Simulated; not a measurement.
# AgCl: what the fields show

Input

```
crystal:
  lattice:
    - [3.301254497, 0.0, 0.0]
    - [0.0, 3.301254497, 0.0]
    - [0.0, 0.0, 3.301254497]
  atoms:
    - { symbol: Ag, position: [0.0, 0.0, 0.0] }
    - { symbol: Cl, position: [0.5, 0.5, 0.5] }
basis:
  ecutwfc: 420
kpoints:
  mp_grid: { grid: [12, 12, 12] }
hamiltonian:
  xc: pbesol
scf:
  occupations: { method: gaussian, width: 0.05 }
output:
  forces: true
  stress: true
  eigenvalues: true
  write_density: true
  write_potential: true
  elf: true
  volumetric_format: npy
```

Run with:

```sh
dft run input.yaml --threads 1 --pin off --max-ram 2048MiB --backend cpu --events-out ev --progress --plain --runs-dir out
```

Below, planes, directions and counts refer to the conventional cell (a = 3.30 Å, b = 3.30 Å, c = 3.30 Å, α = 90.00°, β = 90.00°, γ = 90.00°).

Space group Pm-3m; a cell that goes back to a database of computed crystals (as listed there, or changed since), not necessarily the ambient phase.

These are results of DFT PBEsol, scalar-relativistic, plane waves, PAW, not measurements.

The density is the valence pseudo-density of a PAW calculation; it isn't the true density close to the nuclei.

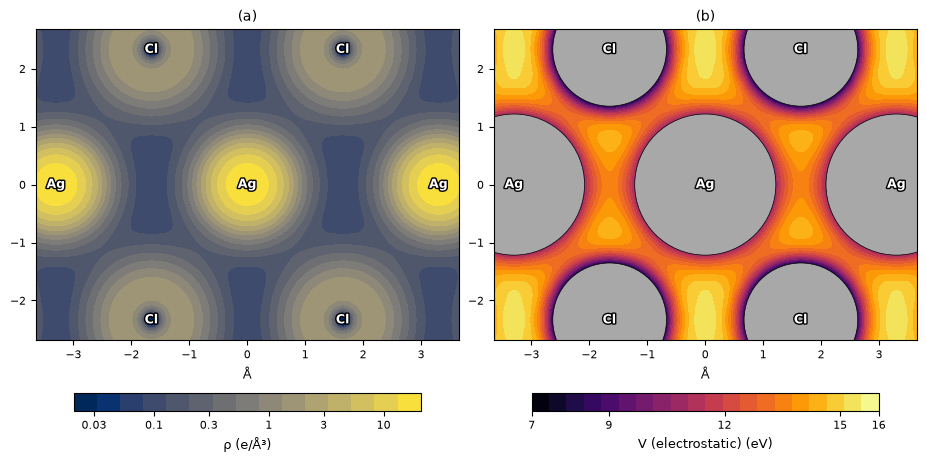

Figure 1. (a) valence pseudo-density; (b) electrostatic potential (local pseudopotential plus Hartree) felt by an electron on the (011̄) plane of the conventional cell. Grey discs cover the atomic cores in the potential map.

> Interpret the plot.

- The plane passes through Ag and Cl nuclei.
- Ag–Cl (2.86 Å): ρ is about 0.2 e/Å³ halfway.
- Between the atoms the lowest density in this plane is 0.09 e/Å³.
- Outside the cores the potential energy rises away from the atoms and is highest about 1.7 Å from the nearest atoms; its zero is arbitrary.

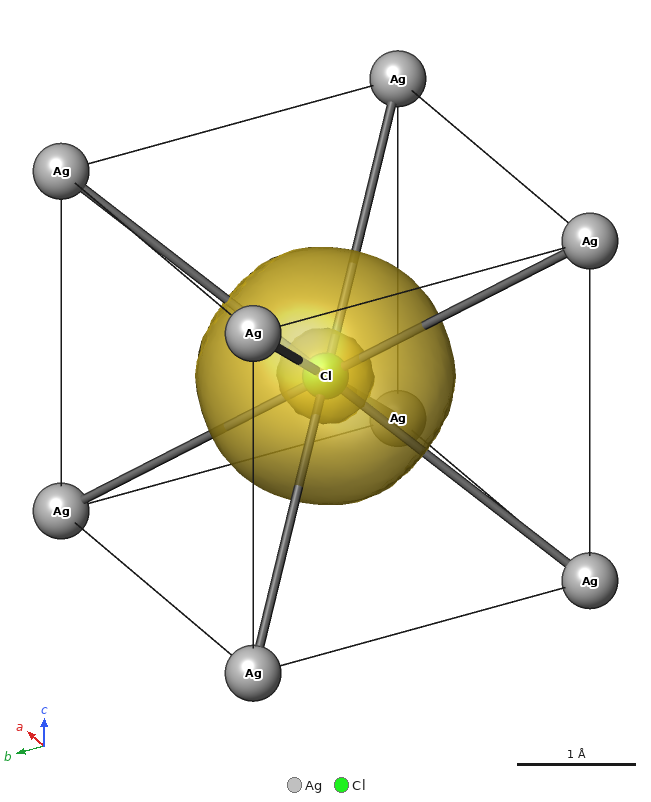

Figure 2. Isosurface of the electron localisation function at 0.7 (yellow), seen at an oblique angle. Only the valence region is drawn (cores and ρ < 0.01 e/Å³ removed). Sticks mark near contacts.

> Where are the electrons localised?

The surface consists of one region wrapped around Cl (its valence shell), counted in one cell of 2 atoms. Any copies at cell faces, edges or corners count once.


Ag–Cl (2.86 Å): the ELF peaks at about 0.85 in the valence shell of Cl, 0.8 Å from its nucleus, and drops to about 0.10 between the two atoms: no shared electron pair shows on this line.

> Metal or insulator at this level of theory?

It is gapped, with a Kohn–Sham gap of 0.47 eV on the k-point mesh (the band edges may lie off the mesh, which would make the gap smaller).

Time and hardware: the PBEsol single point behind this (2 atoms in its input) took 3.7 s (wall time) on one thread of Arm Neoverse V1, with a peak memory of 0.32 GiB. The host was shared, so the time is rough. The program was a development build.
